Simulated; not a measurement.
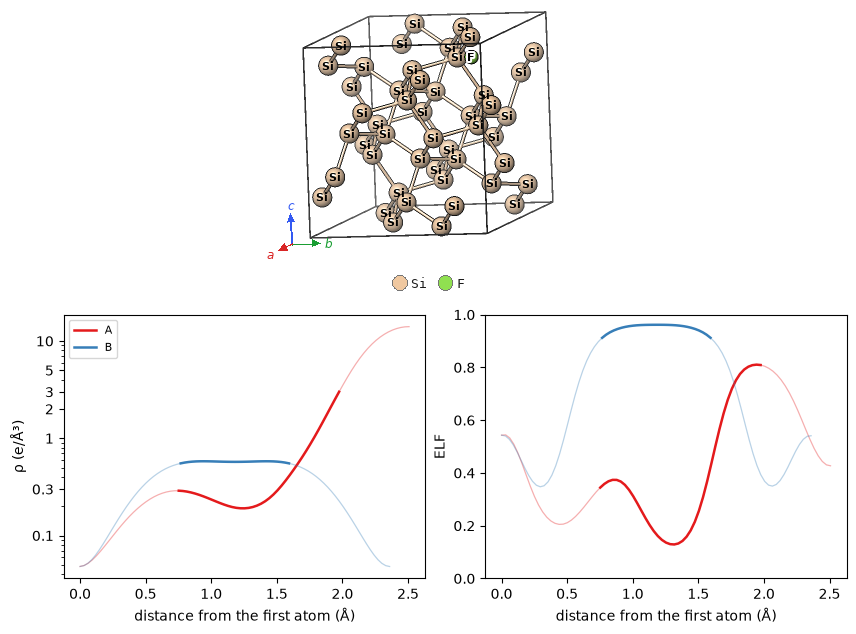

Figure 1: Si48F (cell with a defect). Valence charge density (pseudo) and ELF along straight lines between neighbouring atoms. Thin, pale parts lie inside the atomic spheres. The structure is drawn too.

The program warned that a starting moment wasn't kept; spin-polarised, but the moments vanished.

Level of theory: DFT PBE, scalar-relativistic, plane waves, PAW.

The density is the valence pseudo-density of a PAW calculation; it isn't the true density close to the nuclei.

### Which curve belongs to which contact (Si–F and Si–Si)? The first atom named is at distance zero.

Curve A: Si–F (2.51 Å): ρ is about 0.19 e/Å³ halfway; the ELF is about 0.15 at the midpoint (no localised pair shows between them). Curve B: Si–Si (2.36 Å): ρ is about 0.57 e/Å³ halfway; the ELF peaks at about 0.95 between the atoms.

Time and hardware: a run of the PBE relaxation behind this (49 atoms in its input) needed 8.8 min of wall time on 4 threads of Arm Neoverse N1, with a peak memory of 3.6 GiB. The host was shared with other jobs. The program was a development build.
